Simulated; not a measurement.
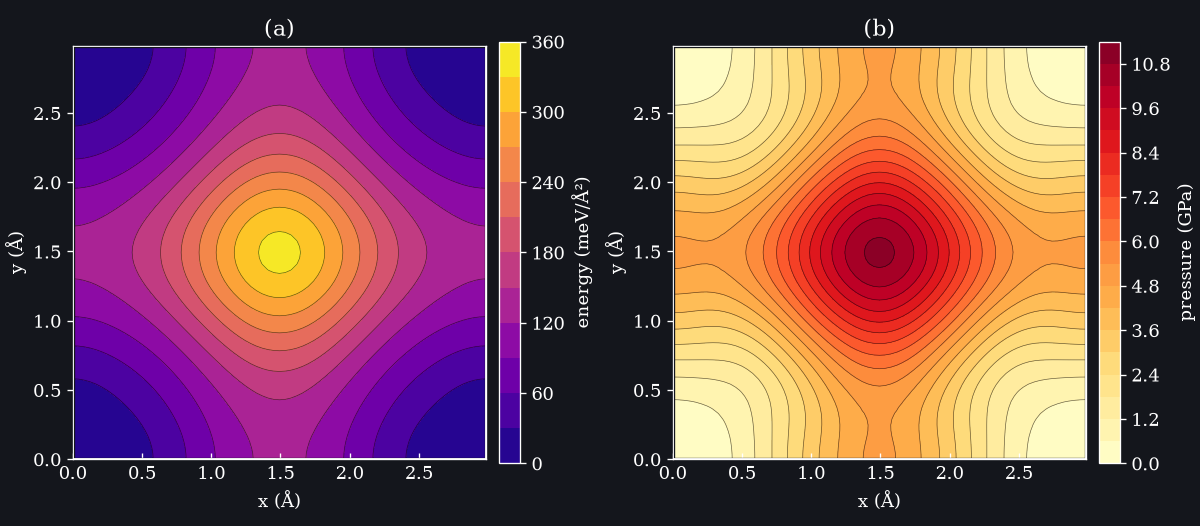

Ta (Fm-3m, No. 225; 4 atoms in the cell). Gamma surface: rigid slide across a plane, one fault a cell; the plane is (0 0 1) of the conventional cell. Places are given modulo a cell vector. The map is drawn in real space over the plane of the slide. Nothing is relaxed (rigid halves, spacing across the cut fixed). The scan uses a 12 × 12 grid; 28 points were computed and 116 follow by symmetry. All energies are given in meV/Å² relative to the lowest grid point. Computed with DFT PBE, scalar-relativistic, plane waves, PAW. Settings: cutoff 420 eV, k-mesh 15×15×5 in the order of the run's cell vectors, gaussian smearing 0.15 eV, no spin polarisation.

Panel (a) is the energy; panel (b) is the computed pressure, in GPa.

The picture shows filled contours, the outline of one cell of the plane. Between grid points the surface is interpolated.

How does the pressure vary over the map, and what is it at the lowest grid point?

It runs from 0.0 GPa at (0/12, 0/12) of the cell vectors to 11.0 GPa at (6/12, 6/12) of the cell vectors. At the lowest grid point, (0/12, 0/12) of the cell vectors, it is 0.0 GPa.

The run behind this (4 atoms in its input) took 10 min of wall time on 2 threads of Arm Neoverse V1. The command was `dft run input.yaml --threads 2 --pin off --max-ram 4096MiB --backend cpu --events-out ev --progress --plain --runs-dir out`. The host was shared, so the time is rough. The program was a development build.
